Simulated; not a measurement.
**Co: density, localisation and related maps**

```cif
data_structure
_symmetry_space_group_name_H-M 'P 1'
_symmetry_Int_Tables_number 1
_cell_length_a 3.5124
_cell_length_b 3.5124
_cell_length_c 3.5124
_cell_angle_alpha 90.000
_cell_angle_beta 90.000
_cell_angle_gamma 90.000
_cell_volume 43.33
loop_
_atom_site_label
_atom_site_type_symbol
_atom_site_fract_x
_atom_site_fract_y
_atom_site_fract_z
_atom_site_occupancy
Co1 Co 0.00000 0.00000 0.00000 1
Co2 Co 0.50000 0.50000 0.00000 1
Co3 Co 0.50000 0.00000 0.50000 1
Co4 Co 0.00000 0.50000 0.50000 1
```

Space group Fm-3m; spin-polarised.

All numbers below come from an electronic-structure code, DFT r2SCAN, scalar-relativistic, plane waves, PAW.

Core electrons are frozen (PAW), and the valence fields are smoothed inside the atomic spheres.

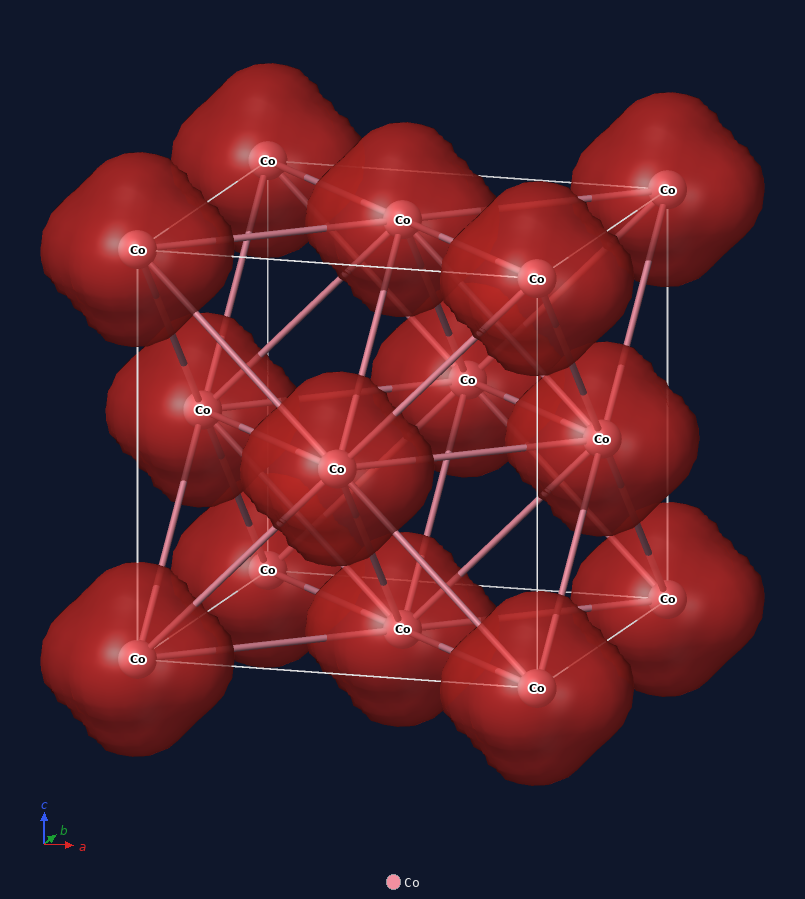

Figure 1. Isosurfaces of the spin density at +0.2 (red) and −0.2 e/Å³ (blue), seen slightly off an axis. Sticks mark near contacts.

Describe the spin distribution.

The largest spin moments sit on Co: +1.9 μB (×4) in one cell of 4 atoms: parallel main moments, as the calculation's own cell holds one site of this kind. The cell of the calculation (1 atoms) carries 1.8 μB of net spin moment. Only one sign reaches the isovalue.

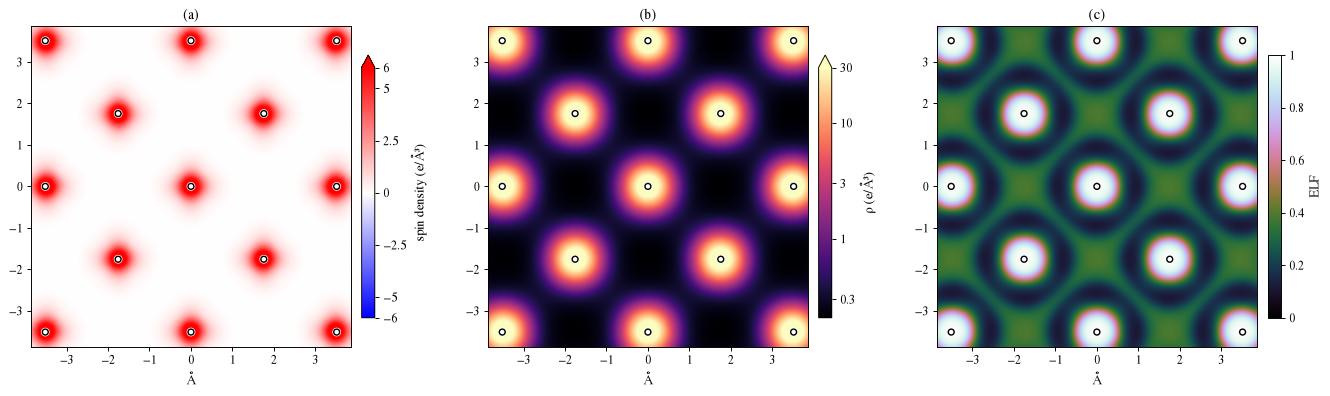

Figure 2. (a) spin density (up minus down); (b) valence charge density (pseudo); (c) ELF on the (010) plane of the conventional cell. Circles mark the nuclei in the plane (Co).

What do the fields say about this system?

The section cuts through Co sites.
Co–Co (2.48 Å): the density is about 0.34 e/Å³ at the midpoint; the ELF is about 0.25 at the midpoint (no shared electron pair shows on this line).
Between the atoms the lowest density in this plane is 0.21 e/Å³.
The features right at Co lie inside the PAW spheres, where the map follows smoothed inner orbitals and isn't to be read closely.

Does the calculation give a band gap?

It is metallic or semimetallic at this level of theory: no gap opens.

Cost: the r2SCAN cell relaxation behind this took 80 s on one thread of Arm Neoverse V1, with a peak memory of 0.41 GiB. The command was `dft run input.yaml --threads 1 --pin off --max-ram 2560MiB --backend cpu --events-out ev --progress --plain --runs-dir out`. The host was shared, so the time is rough. The program was a development build.
